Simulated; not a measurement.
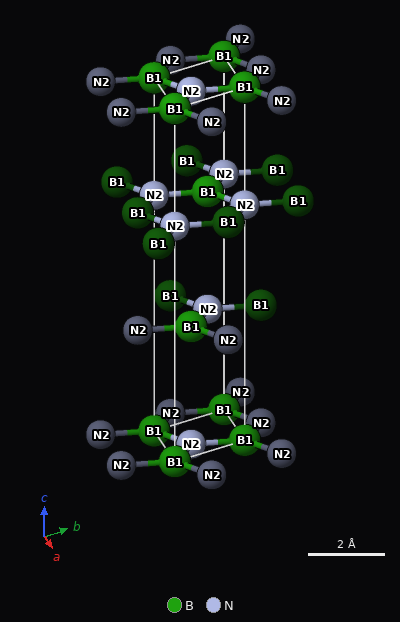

Fig. 1: The structure as given in the input (ball-and-stick view of the cell 3 times as large as that of the calculation, set on its symmetry axes, seen slightly off an axis; neighbours outside the cell are drawn fainter; atoms are numbered from 1 in the order of the input).

# Single-point calculation, with input and output: BN

System: BN (2 atoms in the cell).
Method: DFT, PBE, dispersion d3bj, plane waves, PAW, no spin polarisation.

The structure derives from a Materials Project entry. Some settings of this run were made unusual or wrong on purpose. Figures and captions count atoms from 1; the log counts them from 0 in places.

## The input
```yaml
crystal:
  lattice:
    - [1.2530563199, 0.7234524036, 3.293923751]
    - [-1.2530563199, 0.7234524036, 3.293923751]
    - [0.0, -1.4469048072, 3.293923751]
  atoms:
    - { symbol: B, position: [0.999697342, 0.999697342, 0.999697342] }
    - { symbol: "N", position: [0.332735658, 0.332735658, 0.332735658] }
basis:
  ecutwfc: 420
kpoints:
  mp_grid: { grid: [12, 11, 13] }
hamiltonian:
  xc: pbe
  dispersion: d3bj
scf:
  occupations: { method: fixed }
  max_iter: 60
output:
  forces: true
  eigenvalues: true
  stress: true
```

Run on 1 thread of AMD EPYC (Zen 3), 32 GiB of memory available, shared host.

Launched with:
```bash
dft run input.yaml --threads 1 --pin off --max-ram 3072MiB --backend cpu --events-out ev --progress --plain --runs-dir out
```

## Log
```
Warning: crystal.symmetry: narrowed to the stabiliser of the k-point mesh — unitary ops 6 → 1; excluded 5 operations that carry a point of the 12×11×13 mesh (shift [0, 0, 0]) off the mesh (the run samples exactly the mesh kpoints.mp_grid names, as under crystal.symmetry.detect: false, and its converged state has the mesh's symmetry, not the crystal's; ε∞, the Born charges and the force constants of a linear response (`dielectric:` by the response, `phonons.method: dfpt`) are averaged over those of the crystal's operations that the state keeps within a tolerance, where `mesh_tensors`, `unaveraged_element` or `gamma_mean_max_change_ev_ang2` stands beside them; a row that `dielectric.field_direction` solves alone is averaged likewise, with nothing beside; a Γ-centred mesh of equal divisions is mapped onto itself by every operation and keeps the whole group, as does a half-shifted one under kpoints.further_shifts: images)
basis.fft_grid_basis auto: the FFT boxes are laid along the combinations [[1, 0, -1], [0, 1, -1], [0, 0, 1]] of the cell's own vectors, 2.506, 2.506 and 3.598 Å long. The dense box has 18×18×25 points. Along the cell's own vectors, as sized, it would have 25×25×25, 1.93 times as many. Of the 6 symmetry operations that the crystal satisfies within crystal.symmetry.tolerance (time reversal apart; of a slab, those that keep its plane) the dense box along the cell's own vectors carries 6, and the one as laid loses 4 of those. basis.fft_grid_basis: typed keeps the cell's own vectors: state it where this run's energies or levels are differenced outside the engine with another run's, or held beside a run that keeps those vectors.
Engine: dft, x86_64-unknown-linux-gnu
Pseudopotentials: kind: paw
Pseudopotential: B, paw, valence charge 3, recommended cutoff 420 eV (normal), B.paw
Pseudopotential: N, paw, valence charge 5, recommended cutoff 420 eV (normal), N.paw
Functional definition: PBE
  parameter kappa = 0.804
  parameter beta = 0.06672455060314922
  exchange = pbe_x(kappa = kappa, mu = beta*pi^2/3)
  correlation = pbe_c(beta = beta)
Crystal: 2 atoms, lattice volume = 17.916 Å³
Basis set: ecut = 420 eV, 347 PW (Γ), FFT grids on a1−a3, a2−a3, a3, exchange–correlation on 36×36×50 points (8 copies of the dense FFT grid, shifted against one another)
Bands: 8, of which v1, the nominal top of the filled ones, is band 4 counted from 1 (3 counted from 0)
Symmetry: 1 space group operations
k-points: 859 of 1716 (time reversal used)
Non-local potential: B, projectors of the file, l = 0: 2, l = 1: 2, l = 2: 1
Non-local potential: N, projectors of the file, l = 0: 2, l = 1: 2, l = 2: 1
PAW form: soft (Blöchl's): semilocal exchange-correlation on the pseudo side does not see the compensation charge
PAW one-centre angular grid: B, 110 points (default); XC on 64 Gauss nodes
PAW one-centre angular grid: N, 110 points (default); XC on 64 Gauss nodes
Initial density: superposition of atomic densities (neutral atoms: chi_scale 0, normalization atom), corrected by the library's trained network
Initial wavefunctions: pseudopotential atomic-orbital guess
Functional: x = pbe(κ = 0.804, μ = 0.2195149727645171), c = pbe(β = 0.06672455060314922)
SCF iter   1: F=—  HF=-542.685752 eV  |F-HF|=—  |Δ(HF+E_count)|=         —  Δρ=1.66e-3  dr2=1.75e-4  ethr=1.77e-3  ⟨swp⟩=4.0  Hψ=38815  notcnv=0  defer=1397
preconditioner: auto → none  [insulator: Δε(μ)=4.232 eV  Ē_g=18.620 eV  n_scr=2 (ndim 8)  ℏωp=24.8 eV  f_vac=0.000  ε∞_Penn≈2.8]
SCF iter   2: F=—  HF=-542.686664 eV  |F-HF|=—  |Δ(HF+E_count)|=   9.11e-4  Δρ=8.57e-4  dr2=3.09e-5  ethr=2.19e-6  ⟨swp⟩=2.0  Hψ=18899  notcnv=0  defer=1717
SCF iter   3: F=—  HF=-542.686829 eV  |F-HF|=—  |Δ(HF+E_count)|=   1.65e-4  Δρ=4.23e-4  dr2=6.86e-6  ethr=3.86e-7  ⟨swp⟩=2.0  Hψ=11006  notcnv=0  defer=1531
SCF iter   4: F=—  HF=-542.686884 eV  |F-HF|=—  |Δ(HF+E_count)|=   5.46e-5  Δρ=4.36e-5  dr2=1.91e-7  ethr=8.58e-8  ⟨swp⟩=2.0  Hψ=11930  notcnv=0  defer=1718
iter 5 did not close the SCF: its close was put off for the readings that it lacked (scf_convergence_deferred on its scf_iter line)
SCF iter   5: F=-542.686884 eV  HF=-542.686884 eV  |F-HF|=2.66e-8  |Δ(HF+E_count)|=   3.94e-9  Δρ=1.57e-5  dr2=1.85e-8  ethr=2.39e-9  ⟨swp⟩=2.0  Hψ=10308  notcnv=0  defer=1718
SCF iter   6: F=-542.686884 eV  HF=-542.686884 eV  |F-HF|=2.38e-10  |Δ(HF+E_count)|=   3.14e-8  Δρ=2.54e-6  dr2=5.55e-10  ethr=2.31e-10  ⟨swp⟩=5.0  Hψ=37671  notcnv=0
SCF 1 converged in 6 iterations: F = -542.686884 eV  dr2 = 5.55e-10
  greatest PAW one-centre occupation: 0.797 electrons in one spin orbital (limit 2), on the N atom at site 1 (counted from 0), in its partial waves of l = 0
SCF converged after 6 iterations
Free energy (F): -542.686884 eV
Harris-Foulkes:  -542.686884 eV  (|F-HF|=2.38e-10)
Internal energy: -542.686884 eV  (E = F + TS)
E sigma→0 (E₀):  -542.686884 eV
Fermi energy:    4.836499 eV
--- Per-component energies (eV) ---
  E_band       = -18.421086
  E_kinetic    = 183.324553
  E_local      = -342.156257  (includes V_loc(G=0)·N_el)
  E_nonlocal   = 57.802008
  E_hartree    = 109.910503
  E_xc         = -92.194015
  E_vxc        = -114.383977  (∫ρ·V_xc dr)
  E_paw        = -206.805320  (= ΣΔE_a)
  E_vpaw       = -22.828394  (= ΣTr[D̂ρ^β])
  E_aug_tail   = 0.000100  (compensation charges beyond the density's cutoff)
  E_ewald      = -252.283725
  E_disp       = -0.284730  (pairwise vdW)
  E_smearing   = -0.000000  (= −TS)
  E_closure    = 0.000000  (closes the sum)
  Σ components = -542.686884   (vs F -542.686884, Δ=0.00e0)
--- Forces (eV/Å), atoms counted from 1 ---
  atom   1  B      0.00000436    -0.00002435     0.00016896
  atom   2  N     -0.00000429     0.00002438    -0.00014878
  max |Σ_I F_I| component: 2.02e-5 eV/Å
--- Stress (GPa, compression-positive) ---
        0.000885       0.000059       0.000091
        0.000059       0.001466       0.000090
        0.000091       0.000090      -0.008025
  P = ⅓ Tr σ = -0.0019 GPa (-0.019 kbar)
--- Band table (eV; the first three rows and the last of 859) ---
  k-point 0: bands = ["-12.9800", "0.7720", "3.5050", "3.5050", "10.1033", "16.4683", "16.4683", "17.9109"]
  k-point 1: bands = ["-12.8624", "0.8951", "3.0176", "3.2858", "10.3489", "16.4070", "16.9712", "17.5064"]
  k-point 2: bands = ["-12.5151", "1.2544", "1.7750", "2.7359", "10.9977", "16.2344", "16.4629", "18.3559"]
  k-point 858: bands = ["-9.8372", "-3.7123", "0.6038", "3.2568", "9.4830", "14.8736", "19.1941", "22.5747"]
```

## What the run reported

| quantity | value |
| --- | --- |
| outcome | converged |
| space group (tolerance 0.01 Å) | R3m (160) |
| electrons treated | 8 |
| free energy | −542.6869 eV |
| Fermi energy | 4.836 eV |
| gap on the k-point mesh | 4.24 eV |
| pressure | 0.00 GPa |
| largest force (length of the vector) | under 0.001 eV/Å |
| wall time | 13 s |
| peak memory | 0.49 GiB |

## Remarks

A setting was made wrong on purpose: a mesh that breaks the symmetry (`kpoints.mp_grid.grid`). It hardly changed the energy here: the run converged to that of the sound run within 1 meV per atom. The program warns: the k-point mesh lowers the symmetry that the run can use.
